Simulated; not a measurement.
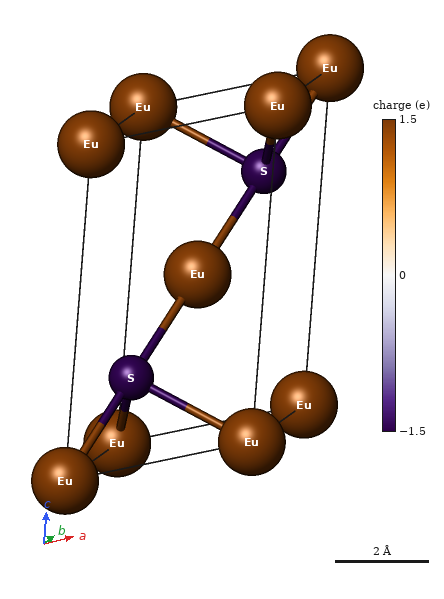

Structure drawing (ball-and-stick), viewed slightly off an axis. Thin lines show the cell (the run's own, in a reduced setting), with boundary atoms drawn in all their periodic places. The atoms of this EuS cell are coloured by their Bader charge.

Theory: DFT, PAW plane waves, PBE. Numerical settings: a 420 eV plane-wave basis, k-points about 0.30 Å⁻¹ apart, Fermi-Dirac smearing of 0.1 eV, collinear spins. The state is ferromagnetic.

Q: Interpret the colouring.

A: Most positive: Eu; most negative: S. Charges: about Eu +1.5 e; S -1.5 e.

The geometry is that of a structure as deposited in the Crystallography Open Database, scaled to 101.1 % of the listed volume, without relaxation. An electronic-structure calculation with the program was run on it.

Run time: the run behind this (4 atoms in its input) took 88 s (wall time) on one thread (processor not recorded). The program was a development build.
